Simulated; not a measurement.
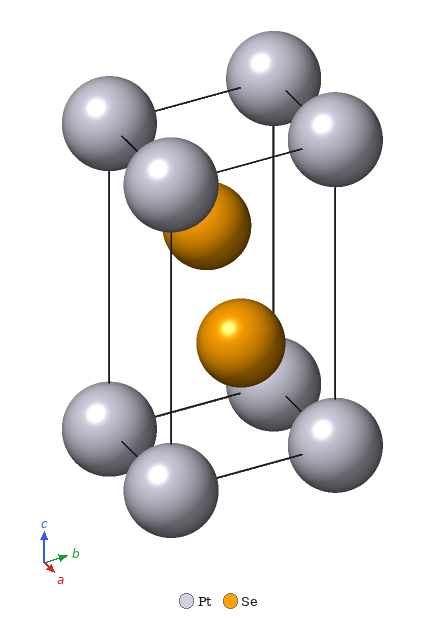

Structure drawing (spheres-only), viewed slightly off an axis. The frame is the unit cell; atoms at its boundary are shown with their periodic copies.

PtSe₂, a = 3.72 Å, b = 3.72 Å, c = 5.06 Å, α = 90.00°, β = 90.00°, γ = 120.00°.

Theory: DFT PBE, scalar-relativistic, plane waves, PAW. Numerical settings: a 420 eV plane-wave basis, a 12×12×10 grid in reciprocal space, Gaussian smearing of 0.15 eV, no spin polarisation.

### Does it come out as a metal, or with a gap?

No gap: in this calculation bands cross the Fermi level.

### Would the cell expand or shrink if it could?

The computed pressure is 7.4 GPa (compressed: it would expand). The stress isn't hydrostatic: its largest component is 8.0 GPa in size.

Starting structure: a structure as deposited in the Crystallography Open Database. The cell was then strained or its atoms displaced on purpose. The program was used for an electronic-structure calculation on it.

At this level of theory the run's own cell isn't at rest (compressed, at 7 GPa and forces up to 0.6 eV/Å), so its distances can differ from those at equilibrium, the more so the softer the solid.

The PBE single point behind this (3 atoms in its input) took 1.7 min (wall time) on one thread of Intel Xeon at 2.5 GHz (Skylake/Cascade Lake), with a peak memory of 0.77 GiB. Command: `dft run input.yaml --threads 1 --pin off --max-ram 2560MiB --backend cpu --events-out ev --progress --plain --runs-dir out`. The host was shared, so the time is rough. The program was a development build.
